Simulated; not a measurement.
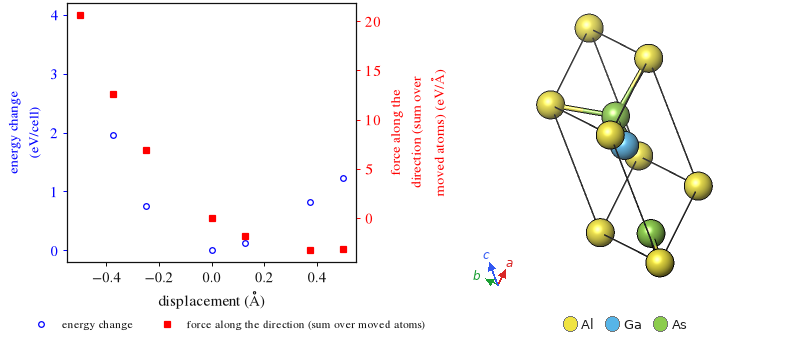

The picture above shows the energy change and force along the direction (sum over moved atoms) against displacement for AlGaAs₂, space group R3m (No. 160). The cell is drawn beside the plot.

Starting cell:
```yaml
crystal:
  lattice:
    - [2.00566, 1.15797, 6.54588]
    - [-2.00566, 1.15797, 6.54588]
    - [0.00000, -2.31594, 6.54588]
  atoms:
    - { symbol: Al, position: [0.99976, 0.99976, 0.99976] }
    - { symbol: Ga, position: [0.50013, 0.50013, 0.50013] }
    - { symbol: As, position: [0.12484, 0.12484, 0.12484] }
    - { symbol: As, position: [0.62527, 0.62527, 0.62527] }
```

Computed with an electronic-structure code: all atoms of one element of a crystal moved along a line, all else fixed, by plane-wave density functional theory with PAW datasets, free energies less that of the undisturbed cell; scalar-relativistic. Level: r2SCAN, no spin polarisation.

```
       setting                              value
   wave cutoff                             500 eV
        k mesh                           12×12×12
   occupations                           Gaussian
smearing width                            0.05 eV
       k shift             (0, 0, 0) (mesh steps)
         start                           as given
 moved element                                 As
     direction  (0, 0, 1) (Cartesian unit vector)
```

> Does the undistorted structure sit at the bottom of the curve?

Yes: the energy rises on both sides of the starting structure, which is therefore a minimum along this path.

> How does the force along the direction (sum over moved atoms) vary with displacement?

It goes from 20.7 eV/Å at displacement −0.500 Å to −3.1 eV/Å at 0.500 Å, not monotonically, with a low of −3.3 eV/Å at 0.375 Å, and changes sign near 0.00 Å.

Caveats: gap closes along the scan on a mesh chosen for the insulator; reference crystal is not relaxed.

The computed values:

```
displacement (Å)  energy change (eV/cell)  force along the direction (sum over moved atoms) (eV/Å)
          -0.500                     4.00                                                     20.7
          -0.375                     1.96                                                     12.6
          -0.250                     0.76                                                      6.9
           0.000                     0.00                                                      0.0
           0.125                     0.13                                                     -1.9
           0.375                     0.83                                                     -3.3
           0.500                     1.24                                                     -3.1
```

Cost: 7 of the runs behind this (r2SCAN single point; inputs of 4 atoms) took 40 s to 6.5 min of wall time each (median 41 s), on one thread of AMD EPYC (Zen 3) or Intel Xeon 6975P-C (Granite Rapids). Launch command: `dft run input.yaml --threads 1 --pin off --max-ram 2560MiB --backend cpu --events-out ev --progress --plain --runs-dir out`. The hosts were shared, so the times are rough. The program was a development build.
